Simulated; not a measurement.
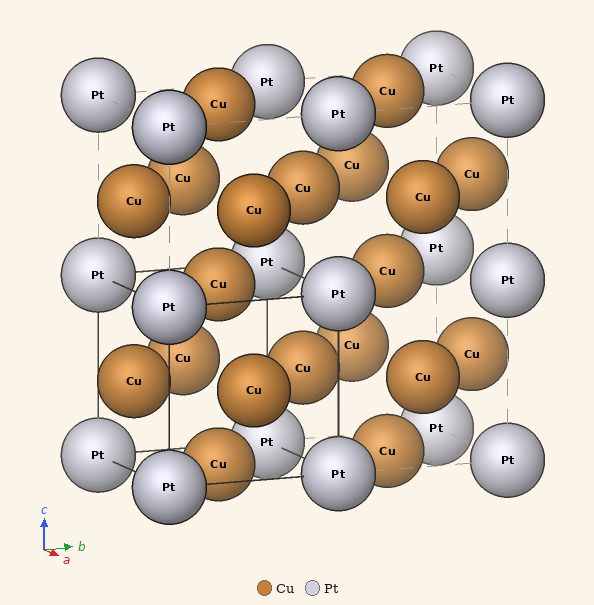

Spheres-only drawing of the structure, looking slightly off an axis. The picture spans 1×2×2 cells, one conventional unit cell being drawn with solid lines. Cell: a = 3.683 Å, b = 3.683 Å, c = 3.683 Å, α = 90.00°, β = 90.00°, γ = 90.00°.

What is this?

The formula is Cu$_{3}$Pt. Its lattice is primitive cubic, its space group Pm-3m (No. 221). Its structure type: Cu₃Au (L1₂) type. In the cell are 3 Cu, 1 Pt, which makes 1 formula unit. The neighbours of Cu are eight Cu and four Pt in a cuboctahedral arrangement (about 2.6 Å to Cu, 2.6 Å to Pt). About every Pt there are twelve Cu in a cuboctahedral arrangement at about 2.6 Å.

It goes back to a structure as deposited in the Crystallography Open Database. What is shown is the relaxed result from DFT r2SCAN, scalar-relativistic, plane waves, PAW.

The r2SCAN cell relaxation behind this (4 atoms in its input) needed 83 s of wall time on one thread of Arm Neoverse V2, with a peak memory of 0.55 GiB. The host was shared, so the time is rough. The program was a development build.
